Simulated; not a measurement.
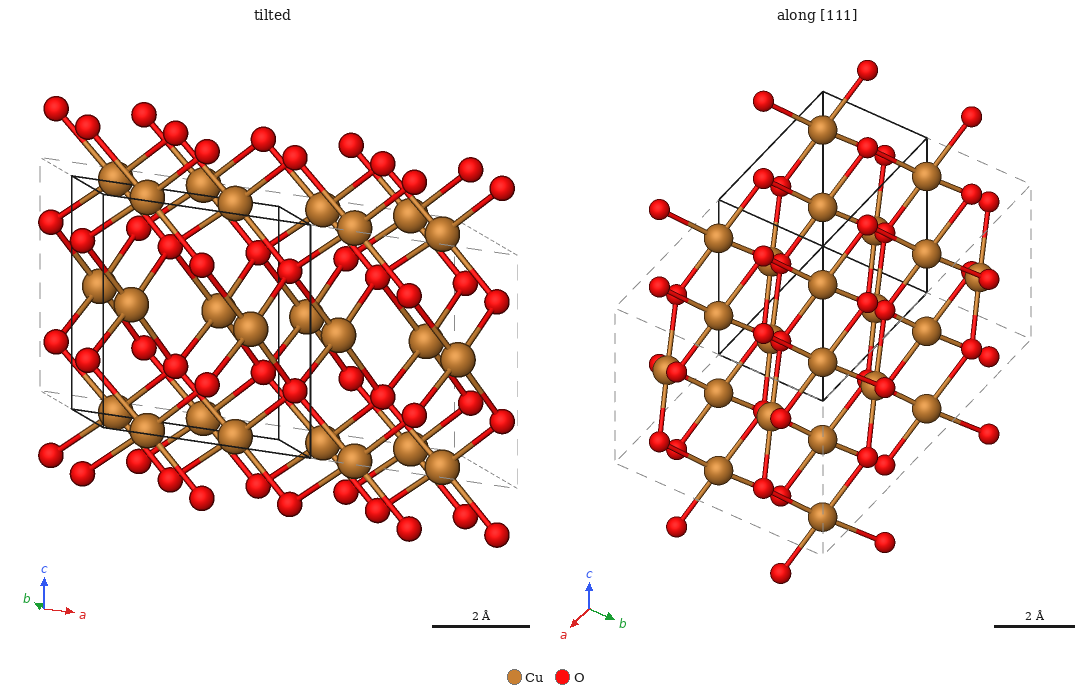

The figure gives a ball-and-stick picture of the atoms, viewed slightly off an axis and along [111]. The conventional unit cell (solid box) is repeated to 2×2×1 cells. Some atoms of the next cells are drawn as well. Cell: a = 4.459 Å, b = 3.259 Å, c = 4.880 Å, α = 90.00°, β = 99.65°, γ = 90.00°.

State composition, symmetry and coordination.

The solid is CuO. The atoms follow space group Cc (No. 9); the Bravais lattice is base-centred monoclinic. Counting shared atoms by their share gives 4 Cu, 4 O, or 8 atoms. Cu is coordinated by four O in a distorted square planar arrangement at about 1.8 to 1.9 Å. Around each O lie four Cu at about 1.8 to 1.9 Å. Some metal-metal contacts may not be counted. The bonds build a three-dimensional framework.

Origin of the cell: a structure as deposited in the Crystallography Open Database. Earlier steps of the study, as a rule a relaxation of our own, may have changed the cell and positions, so they can lie some per cent off the listed ones. It was the input of a calculation with the program.

At this level of theory the run's own cell isn't at rest (compressed, at 39 GPa and forces up to 1.3 eV/Å), so its distances can differ from those at equilibrium, the more so the softer the solid.

The r2SCAN+U single point behind this (4 atoms in its input) took 50 s (wall time) on one thread of Intel Xeon Platinum 8259CL (Skylake/Cascade Lake), with a peak memory of 0.68 GiB. Command: `dft run input.yaml --threads 1 --pin off --max-ram 2560MiB --backend cpu --events-out ev --progress --plain --runs-dir out`. The host was shared with other jobs. The program was a development build.
